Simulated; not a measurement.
**WSi₂: single-point calculation**

The run: single-point calculation of WSi₂ (Pmm2, 12 atoms in the cell). Method and program: DFT PBE, scalar-relativistic, plane waves, PAW, no spin polarisation.

The structure derives from an entry of the Crystallography Open Database. It belongs to a series of runs on one base structure; here: atom 9 (W) moved +0.338 A along Cartesian [1 1 0]. Figures and captions count atoms from 1; the log counts them from 0 in places.

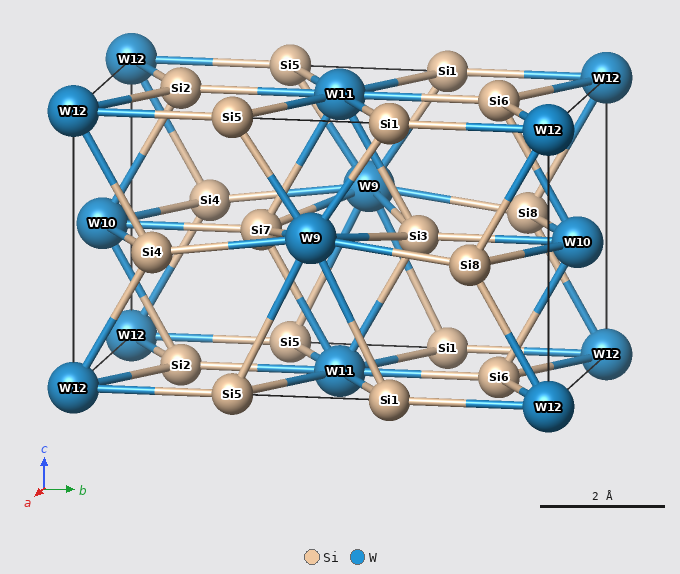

Figure 1. The input geometry (ball-and-stick view of the cell of the calculation, set on other vectors, seen slightly off an axis; atoms are numbered from 1 in the order of the input).

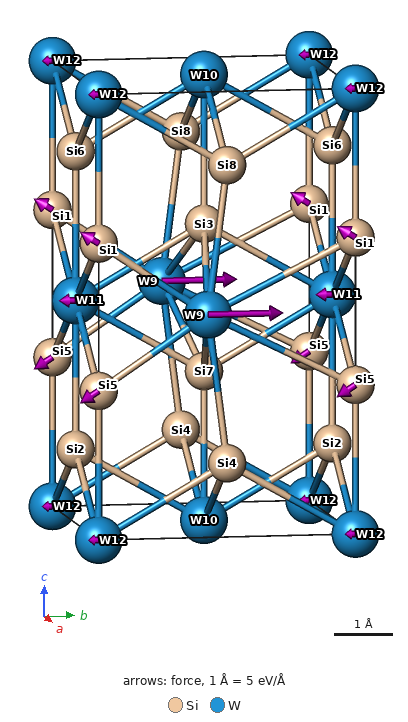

Figure 2. Forces on the atoms as pink arrows (ball-and-stick view of the cell of the calculation, seen slightly off an axis; atoms are numbered from 1 in the order of the input); the smallest are left out. The largest act on W9 (6.74 eV/Å). The geometry is not a stationary point of this energy.

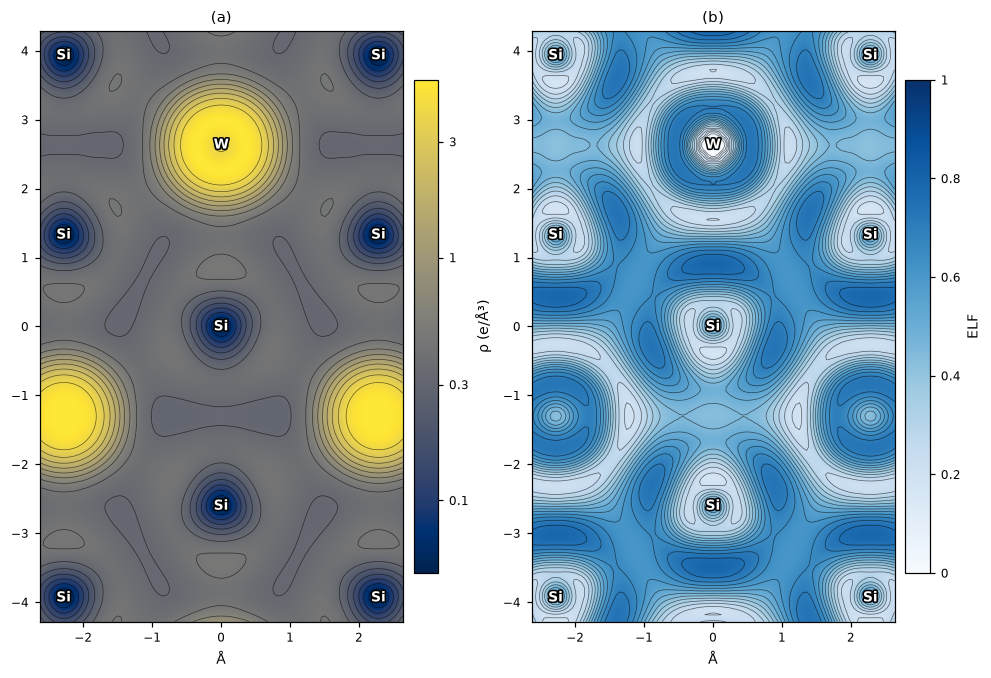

Figure 3. (a) valence pseudo-density; (b) electron localisation function on the (001) plane of the conventional cell. The section cuts through Si and W sites. Si–W (2.63 Å): ρ at the midpoint is about 0.41 e/Å³; the ELF is about 0.45 at the midpoint. Away from the nuclei the density in this plane falls to 0.3 e/Å³ at its lowest. The strong features right at W lie inside the PAW spheres (semicore, d or f shells) and say nothing about bonding. In a PAW calculation such maps are meaningful between the atoms, not at the nuclei.

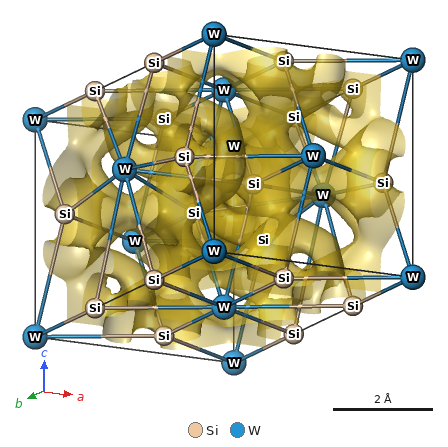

Figure 4. Isosurface of the ELF at 0.55 (yellow), seen at an oblique angle. Core shells and regions of very low density are left out. Sticks mark near contacts. The outline is the cell set on symmetry axes. Values along some short contacts: Si–W (2.34 Å): the ELF is about 0.50 at the midpoint. Si–W (2.63 Å): the ELF is about 0.45 at the midpoint.

The input and output of the run follow.

**Input file**
```yaml
crystal:
  lattice:
    - [3.2289953136, -3.2289953136, 0.0]
    - [-3.2289953136, -3.2289953136, 0.0]
    - [0.0, 0.0, -7.866827819]
  atoms:
    - { symbol: Si, position: [0.0, 0.0, 0.6654255941] }
    - { symbol: Si, position: [0.5, 0.0, 0.1654255941] }
    - { symbol: Si, position: [0.5, 0.5, 0.6654255941] }
    - { symbol: Si, position: [0.0, 0.5, 0.1654255941] }
    - { symbol: Si, position: [0.0, 0.0, 0.3345744059] }
    - { symbol: Si, position: [0.5, 0.0, 0.8345744059] }
    - { symbol: Si, position: [0.5, 0.5, 0.3345744059] }
    - { symbol: Si, position: [0.0, 0.5, 0.8345744059] }
    - { symbol: W, position: [0.0, 0.4260920146, 0.5] }
    - { symbol: W, position: [0.5, 0.5, 0.0] }
    - { symbol: W, position: [0.5, 1.0, 0.5] }
    - { symbol: W, position: [0.0, 1.0, 0.0] }
basis:
  ecutwfc: 420
kpoints:
  mp_grid: { grid: [10, 10, 6] }
hamiltonian:
  xc: pbe
scf:
  occupations: { method: gaussian, width: 0.15 }
output:
  forces: true
  stress: true
  eigenvalues: true
  write_density: true
  write_potential: true
  elf: true
  volumetric_format: npy
```

Run as:
```bash
dft run input.yaml --threads 1 --pin off --max-ram 2560MiB --backend cpu --events-out ev --progress --plain --runs-dir out
```

**Output**
```
Engine: dft, x86_64-unknown-linux-gnu
Pseudopotentials: kind: paw
Pseudopotential: Si, paw, valence charge 4, recommended cutoff 420 eV (normal), Si.paw
Pseudopotential: W, paw, valence charge 14, recommended cutoff 420 eV (normal), W.paw
Functional definition: PBE
  parameter kappa = 0.804
  parameter beta = 0.06672455060314922
  exchange = pbe_x(kappa = kappa, mu = beta*pi^2/3)
  correlation = pbe_c(beta = beta)
Crystal: 12 atoms, lattice volume = 164.046 Å³
Basis set: ecut = 420 eV, 3187 PW (Γ), exchange–correlation on 64×64×108 points (8 copies of the dense FFT grid, shifted against one another)
Bands: 56, of which v1, the nominal top of the filled ones, is band 44 counted from 1 (43 counted from 0)
Symmetry: 4 space group operations
Space group: Pmm2 (ITA 25), of the structure as read, at distance tolerance 5.5e-5 Å
k-points: 144 of 600 (time reversal used)
Non-local potential: Si, projectors of the file, l = 0: 2, l = 1: 2, l = 2: 2
Non-local potential: W, projectors of the file, l = 0: 3, l = 1: 2, l = 2: 2, l = 3: 1
PAW form: soft (Blöchl's): semilocal exchange-correlation on the pseudo side does not see the compensation charge
PAW one-centre angular grid: Si, 110 points (default); XC on 64 Gauss nodes
PAW one-centre angular grid: W, 590 points (default); XC on 64 Gauss nodes
Initial density: superposition of atomic densities (neutral atoms: chi_scale 0, normalization atom), corrected by the library's trained network
Initial wavefunctions: pseudopotential atomic-orbital guess
Functional: x = pbe(κ = 0.804, μ = 0.2195149727645171), c = pbe(β = 0.06672455060314922)
SCF iter   1: F=—  HF=-46628.775045 eV  |F-HF|=—  |Δ(HF+E_count)|=         —  Δρ=4.33e-3  dr2=2.15e-2  ethr=1.77e-3  ⟨swp⟩=7.0  Hψ=35764  notcnv=0
preconditioner: auto → Kerker (q_TF=auto, 2.459 Å⁻¹)  [metal: Δε(μ)=0.020 eV  Ē_g=7.466 eV  σ=0.150 eV  W_gap=0.08  n_scr=38 (ndim 8)  ℏωp=21.7 eV  f_vac=0.000  D(μ)=1.62/eV (n_scr^D=2)]
SCF iter   2: F=—  HF=-46628.773770 eV  |F-HF|=—  |Δ(HF+E_count)|=   1.27e-3  Δρ=2.46e-3  dr2=7.59e-3  ethr=2.44e-5  ⟨swp⟩=2.4  Hψ=13355  notcnv=0
SCF iter   3: F=—  HF=-46628.773453 eV  |F-HF|=—  |Δ(HF+E_count)|=   3.17e-4  Δρ=5.72e-4  dr2=8.69e-4  ethr=8.62e-6  ⟨swp⟩=2.0  Hψ=10727  notcnv=0
SCF iter   4: F=—  HF=-46628.773286 eV  |F-HF|=—  |Δ(HF+E_count)|=   1.66e-4  Δρ=1.50e-4  dr2=4.45e-5  ethr=9.88e-7  ⟨swp⟩=2.0  Hψ=10574  notcnv=0
SCF iter   5: F=—  HF=-46628.773073 eV  |F-HF|=—  |Δ(HF+E_count)|=   2.14e-4  Δρ=5.70e-5  dr2=1.29e-5  ethr=5.06e-8  ⟨swp⟩=2.1  Hψ=11449  notcnv=0
SCF iter   6: F=—  HF=-46628.773071 eV  |F-HF|=—  |Δ(HF+E_count)|=   1.89e-6  Δρ=2.04e-5  dr2=1.18e-6  ethr=1.46e-8  ⟨swp⟩=2.0  Hψ=9516  notcnv=0
SCF iter   7: F=—  HF=-46628.773071 eV  |F-HF|=—  |Δ(HF+E_count)|=   1.64e-7  Δρ=4.32e-6  dr2=1.02e-7  ethr=1.34e-9  ⟨swp⟩=2.0  Hψ=10559  notcnv=0
SCF iter   8: F=-46628.773071 eV  HF=-46628.773071 eV  |F-HF|=8.84e-9  |Δ(HF+E_count)|=   8.86e-9  Δρ=2.04e-6  dr2=1.13e-8  ethr=1.14e-10  ⟨swp⟩=14.2  Hψ=53664  notcnv=0
SCF 1 converged in 8 iterations: F = -46628.773071 eV  dr2 = 1.13e-8
  greatest PAW one-centre occupation: 1.000 electrons in one spin orbital (limit 2), on the W atom at site 10 (counted from 0), in its partial waves of l = 0
SCF converged after 8 iterations
Free energy (F): -46628.773071 eV
Harris-Foulkes:  -46628.773071 eV  (|F-HF|=8.84e-9)
Internal energy: -46628.754610 eV  (E = F + TS)
E sigma→0 (E₀):  -46628.763840 eV
Entropy (-TS):   -0.018461 eV (-1.538 meV/atom)
Fermi energy:    16.407853 eV
--- Per-component energies (eV) ---
  E_band       = -342.693709
  E_kinetic    = 2163.799173
  E_local      = -3868.017012  (includes V_loc(G=0)·N_el)
  E_nonlocal   = 203.637282
  E_hartree    = 1516.812617
  E_xc         = -1526.989668
  E_vxc        = -1353.362303  (∫ρ·V_xc dr)
  E_paw        = -38353.383299  (= ΣΔE_a)
  E_vpaw       = -522.381469  (= ΣTr[D̂ρ^β])
  E_aug_tail   = -0.000271  (compensation charges beyond the density's cutoff)
  E_ewald      = -6764.613430
  E_smearing   = -0.018461  (= −TS)
  E_closure    = -0.000000  (closes the sum)
  Σ components = -46628.773071   (vs F -46628.773071, Δ=0.00e0)
--- Forces (eV/Å), atoms counted from 1 ---
  atom   1  Si     1.19801340     1.19801340    -1.06068266
  atom   2  Si     0.05272988     0.05272988    -0.01212335
  atom   3  Si     0.16109345     0.16109345    -0.00568192
  atom   4  Si     0.18064544     0.18064544    -0.12600495
  atom   5  Si     1.19801340     1.19801340     1.06068266
  atom   6  Si     0.05272988     0.05272988     0.01212335
  atom   7  Si     0.16109345     0.16109345     0.00568192
  atom   8  Si     0.18064544     0.18064544     0.12600495
  atom   9  W     -4.76583657    -4.76583657     0.00000000
  atom  10  W     -0.19775823    -0.19775823     0.00000000
  atom  11  W      1.08692429     1.08692429     0.00000000
  atom  12  W      0.69170836     0.69170836     0.00000000
  max |Σ_I F_I| component: 2.20e-6 eV/Å
--- Stress (GPa, compression-positive) ---
        3.282502       2.263762       0.000000
        2.263762       3.282502       0.000000
        0.000000       0.000000       3.264855
  P = ⅓ Tr σ = 3.2766 GPa (32.766 kbar)
--- Band table (eV; the first three rows and the last of 144) ---
  k-point 0: bands = ["-57.3731", "-57.3387", "-57.3355", "-57.2028", "-21.8138", "-21.8112", "-21.8001", "-21.7690", "-21.6616", "-21.6368", "-21.6318", "-21.6277", "-21.6042", "-21.5732", "-21.5171", "-21.5132", "2.5227", "4.7568", "5.5580", "6.9829", "7.0426", "9.5596", "9.5775", "9.7005", "10.4891", "10.5371", "10.8095", "10.9822", "11.5078", "11.5792", "12.6723", "12.6852", "13.1540", "13.2131", "13.3452", "13.7093", "13.7522", "13.9416", "14.6917", "14.7321", "15.5760", "15.6042", "15.8366", "16.0442", "17.1036", "17.3114", "18.3976", "18.8553", "19.1637", "19.2270", "19.2308", "19.3030", "19.3607", "19.4402", "19.8400", "20.4158"]
  k-point 1: bands = ["-57.3731", "-57.3387", "-57.3355", "-57.2028", "-21.8138", "-21.8112", "-21.8002", "-21.7690", "-21.6613", "-21.6368", "-21.6318", "-21.6280", "-21.6042", "-21.5732", "-21.5171", "-21.5132", "2.6010", "4.3161", "6.0761", "7.0070", "7.0683", "9.3728", "9.6082", "9.6185", "10.2756", "10.4427", "10.4714", "10.5863", "12.0372", "12.1768", "12.7104", "12.9794", "13.1127", "13.3440", "13.4728", "13.7755", "13.8173", "14.0044", "14.6082", "14.6450", "15.1096", "15.2001", "16.3577", "16.4573", "17.1093", "17.2987", "18.1532", "18.2810", "18.3384", "18.6102", "19.2793", "19.3606", "19.3652", "19.6335", "19.8057", "19.9980"]
  k-point 2: bands = ["-57.3731", "-57.3387", "-57.3355", "-57.2028", "-21.8137", "-21.8112", "-21.8002", "-21.7690", "-21.6606", "-21.6368", "-21.6318", "-21.6286", "-21.6043", "-21.5732", "-21.5172", "-21.5132", "2.8331", "3.7177", "6.9033", "7.0583", "7.1239", "8.6421", "9.7028", "9.7489", "9.9165", "10.0529", "10.2186", "10.3111", "12.7816", "12.7924", "13.0058", "13.0164", "13.5695", "13.6601", "13.7701", "13.9780", "14.0048", "14.1106", "14.3846", "14.4027", "14.6167", "14.7261", "16.7045", "16.9948", "17.0179", "17.1325", "17.2601", "17.5821", "18.0499", "18.1528", "18.4993", "18.9312", "19.3607", "19.7199", "19.9396", "20.0615"]
  k-point 143: bands = ["-57.3716", "-57.3401", "-57.3346", "-57.2037", "-21.8446", "-21.8425", "-21.8374", "-21.7898", "-21.6476", "-21.6192", "-21.6191", "-21.6143", "-21.6111", "-21.5468", "-21.5246", "-21.4942", "6.4671", "6.4748", "6.4921", "6.5100", "6.6542", "6.6597", "6.6668", "6.7133", "10.7259", "10.7911", "10.7915", "10.8539", "11.5228", "11.6349", "11.6702", "11.6722", "13.5836", "13.6619", "13.6981", "13.7140", "13.7422", "13.7635", "13.8309", "14.1184", "15.8675", "16.0055", "16.0352", "16.1807", "18.5999", "18.6312", "19.0217", "19.0899", "19.2208", "19.2308", "19.4905", "19.5485", "19.9238", "20.2072", "20.2415", "20.4114"]
```

**Key numbers**

- outcome: converged
- space group (tolerance 0.01 Å): Pmm2 (25)
- electrons treated: 88
- free energy: −46628.7731 eV
- Fermi energy: 16.408 eV
- gap on the k-point mesh: none (metallic)
- pressure: 3.28 GPa
- largest force (length of the vector): 6.740 eV/Å
- hardware: 1 thread of Intel Xeon (Granite Rapids), 32 GiB of memory available, shared host
- wall time: 92 s
- peak memory: 1.1 GiB

**Remarks**

Spin–orbit coupling is left out, which matters for W.
